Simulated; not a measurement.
B25N23: several calculations on one system

### Relaxation

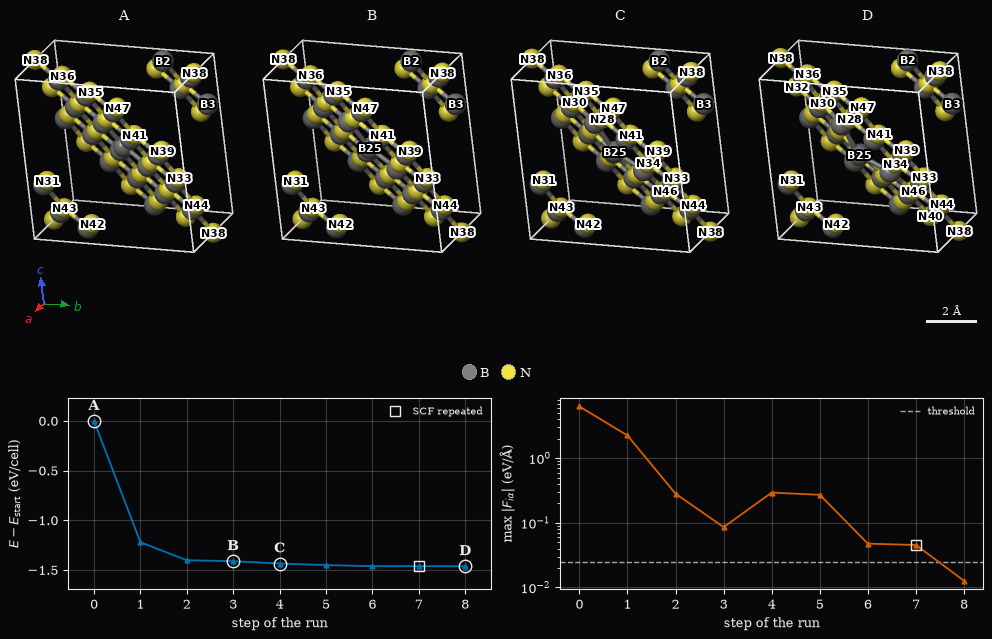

Frames of a relaxation of a defect cell of composition B₂₅N₂₃, marked on the history of the run. A ball-and-stick model of the cell of the calculation (origin shifted), seen slightly off an axis.

Case: B on a N site (a), charge +0, atoms relaxed at the host's cell.

Level of theory: DFT PBE+D3(BJ), scalar-relativistic, plane waves, PAW. Set-up: plane-wave cutoff 420 eV; k-point mesh 2 × 2 × 2; occupations gaussian; smearing width 0.01 eV; mesh shifted by (0.5, 0.5, 0.5); no spin polarisation; atoms relaxed in a fixed cell; force threshold 0.025 eV/Å; at most 45 steps.

> Describe the path.

Over 7 accepted moves (8 points after the start) the energy falls by 1.461 eV per cell of the calculation. The largest force component goes from 6.3 to 0.013 eV/Å. 1 step only repeated the SCF at the same geometry. A B atom moves most: 0.50 Å along [3 −2 −2]. Largest moves by element: B 0.50 Å, N 0.11 Å. The cell stays as it was. Among the contacts that change: B–B 1.447 → 1.600 Å, B–N 1.447 → 1.432 Å, B–N 1.447 → 1.460 Å. Bond angles that change, for instance: N–B–N 120.0° → 124.4°, B–N–B 120.0° → 117.0°, B–B–B 120.0° → 117.4°. From step 0 to 3: a B atom moves most (0.15 Å), energy −1.411 eV per cell of the calculation. From step 3 to 4: a B atom moves most (0.20 Å), energy −23.1 meV per cell of the calculation. From step 4 to 8: a B atom moves most (0.19 Å), energy −27.4 meV per cell of the calculation.

Limits of the set-up: the periodic images lie only 7.9 Å apart, so the values are limited by the cell's size.

### Relaxation

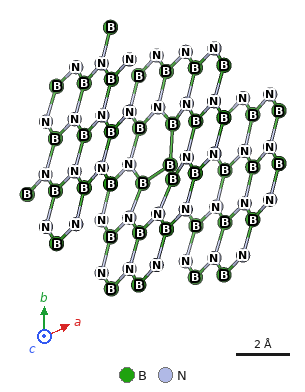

Starting structure of a defect cell of composition B25N23 (cell charge −2). The picture is a ball-and-stick view of the atoms within 5.8 Å of the atom that moves most (axes of the cell of the calculation), seen along the c axis.

Case: B on a N site (a), charge -2, atoms relaxed at the host's cell.

These are results of DFT PBE+D3(BJ), scalar-relativistic, plane waves, PAW, not measurements.

Settings: plane-wave cutoff 420 eV; k-point mesh 2 × 2 × 2; occupations gaussian; smearing width 0.01 eV; mesh shifted by (0.5, 0.5, 0.5); no spin polarisation; atoms relaxed in a fixed cell; force threshold 0.025 eV/Å; at most 45 steps.

```xyz
48
Lattice="6.2653 -3.6173 3.2949 2.5061 -7.2345 -3.2949 7.5183 1.4469 -3.2949" Properties=species:S:1:pos:R:3 pbc="T T T"
B     6.2628   -2.1689   -0.0671
B     7.5125   -7.2334   -3.3235
B     3.7552   -2.1658   -0.0286
B     8.7679   -2.1872   -0.0833
B     5.0104   -7.2334   -3.2849
B    10.0261   -7.2308   -3.3240
B    10.0254   -8.6829   -0.0242
B     8.7390   -5.0603   -3.3496
B     8.8029   -6.5123   -0.0604
B     7.5312   -4.3293   -0.0833
B    11.2943   -2.1970   -0.0604
B    12.5330   -7.3209   -3.1285
B     6.2531   -5.0635   -3.2788
B    11.1988   -5.0187   -3.1349
B     5.0260   -2.8951   -3.2781
B    10.0049   -2.8677   -3.3496
B    10.0354   -4.3470   -0.0246
B     6.2670   -3.6173    3.2707
B     7.5165   -8.6804   -0.0243
B     6.3413   -6.4700    0.1664
B     7.5139   -2.8912   -3.2763
B     5.0098   -4.3440   -0.0292
B     6.2733   -0.7348   -3.2781
B     8.7647   -0.7133   -3.2788
B    12.5286   -5.7865   -2.7928
N    11.2410   -3.5746   -3.3307
N     9.9692   -5.7773   -3.3307
N     7.5717   -7.2278   -0.0315
N     8.7552   -3.6079   -3.3382
N     6.2943   -5.0297   -0.0373
N     7.5231   -1.4467   -3.2312
N     5.0080   -2.8892   -0.0537
N    12.5455   -2.9137   -0.0408
N    13.8045   -8.0076   -3.3263
N    10.0491   -7.2375   -0.0408
N     8.7876   -5.0623   -0.0629
N     2.4943   -2.8721   -0.0364
N     7.5170   -2.8930   -0.0988
N     1.2521   -0.7177   -0.0017
N     8.7653   -7.9566   -3.3486
N     8.7746   -9.4067   -0.0484
N     6.2675   -3.6215   -3.2312
N    11.2845   -5.0682    0.0511
N    10.0309   -2.9088   -0.0629
N     3.7556   -0.7214   -0.0140
N    11.2622   -8.0004   -3.3321
N     5.0068   -5.7896   -3.2966
N     7.4936   -5.7883   -3.3313
```

Q: Predict the outcome.

A: B25 moves most: 0.098 Å along [3 −2 −2]. Largest moves by element: B 0.098 Å, N 0.072 Å. The lattice vectors keep their values. Near-neighbour distances that change, for instance: B12–N34 1.458 → 1.485 Å, B12–B25 1.571 → 1.551 Å, B22–N30 1.456 → 1.449 Å, B11–N33 1.442 → 1.448 Å. Among the angles between lasting bonds that change: B12–B25–B14 115.6° → 112.3°, N26–B14–N27 121.5° → 118.1°, B12–B25–B20 115.3° → 111.9°. The energy falls by 0.165 eV per cell of the calculation in 5 geometry steps. Largest force component: 1.6 eV/Å at the start, 0.003 eV/Å at the end. The run took 42 s on 4 threads of Intel(R) Xeon(R) Platinum 8259CL CPU @ 2.50GHz (Skylake/Cascade Lake) (shared host), peak memory 1.2 GiB.

The end point in the same view:

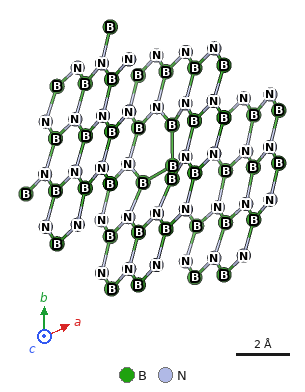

Limits of the set-up: the periodic images lie only 7.9 Å apart, so the values are limited by the cell's size; the cell is charged, on a uniform background, and energies carry no finite-size correction.

### Defect

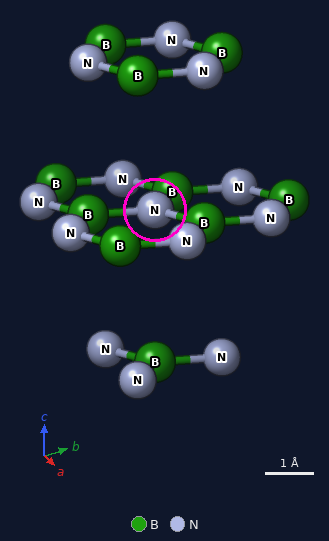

Perfect BN. A ball-and-stick model of the atoms within 3.8 Å of one point, seen slightly off an axis.

These are results of an electronic-structure code, DFT PBE+D3(BJ), scalar-relativistic, plane waves, PAW, not measurements. Settings: plane-wave cutoff 420 eV; k-point mesh 2 × 2 × 2; occupations gaussian; smearing width 0.01 eV; mesh shifted by (0.5, 0.5, 0.5); no spin polarisation. The cell is small and the k-mesh coarse, so the numbers are rough. A uniform background neutralises the charged cell. The axes drawn are those of the host's conventional cell.

A nitrogen atom is replaced by boron at the ringed place, in charge state −2. The supercell has 48 sites, and the atoms are relaxed at the host's cell.

**How do the neighbours respond?**

In the host the N atom has 3 B at 1.45 Å; the B atom ends with 3 B at 1.55 Å. Of the host's atoms, a boron atom moves furthest from its site, by 0.20 Å. The B atom itself moves about 0.65 Å from where it was put, the exact value depending on how a shift of the host is counted.

The relaxed defect, seen from the same direction:

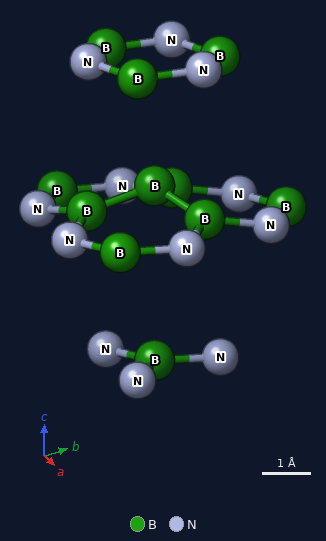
